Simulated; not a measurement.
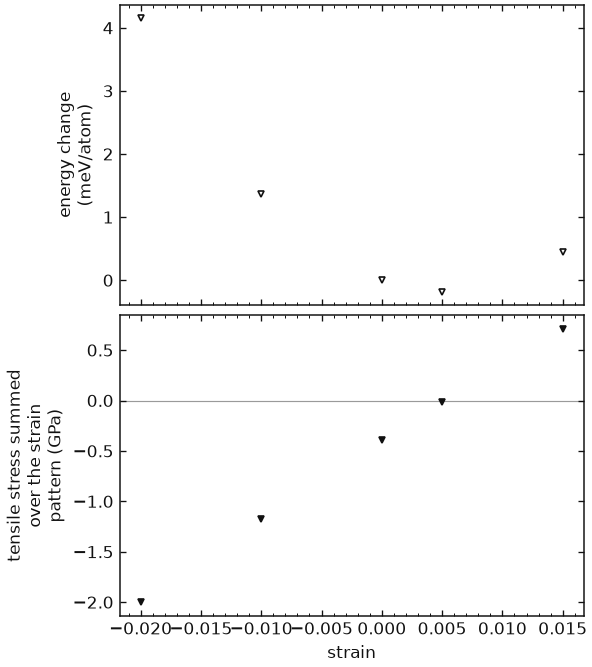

Plotted: energy change and tensile stress summed over the strain pattern against strain for SrCl₂, space group Fm-3m (No. 225).

Structure:
```yaml
crystal:
  lattice:
    - [0.00000, 3.48550, 3.48550]
    - [3.48550, 0.00000, 3.48550]
    - [3.48550, 3.48550, 0.00000]
  atoms:
    - { symbol: Sr, position: [0.00000, 0.00000, 0.00000] }
    - { symbol: Cl, position: [0.25000, 0.25000, 0.25000] }
    - { symbol: Cl, position: [0.75000, 0.75000, 0.75000] }
```

How it was computed, with an electronic-structure code: homogeneous strain of a crystal along one Voigt pattern with engineering shear, fractional coordinates fixed, by plane-wave density functional theory with PAW datasets, free energies less that of the undisturbed cell; scalar-relativistic. Level: r2SCAN, no spin polarisation.

- wave cutoff: 500 eV
- k mesh: 6×6×6
- occupations: Gaussian
- smearing width: 0.05 eV
- k shift: (0, 0, 0) (mesh steps)
- start: as given
- strain pattern: (0, 1, 0, 0, 0, 0) (xx yy zz yz xz xy with engineering shear)

Q: At which strain is the energy change least?

A: The lowest computed point is at strain 0.005 (−0.18 meV/atom).

Q: Read off the course of the tensile stress summed over the strain pattern.

A: It rises from −2.000 GPa at strain −0.020 to 0.710 GPa at 0.015, and changes sign near 0.005.

Keep in mind: reference crystal is not relaxed.

Timing: 5 of the runs behind this (r2SCAN single point; inputs of 3 atoms) took 4.5 to 6.6 s of wall time each (median 5.6 s), on one thread of Arm Neoverse V1 (where recorded). Some hosts were shared with other jobs. The program was a development build.
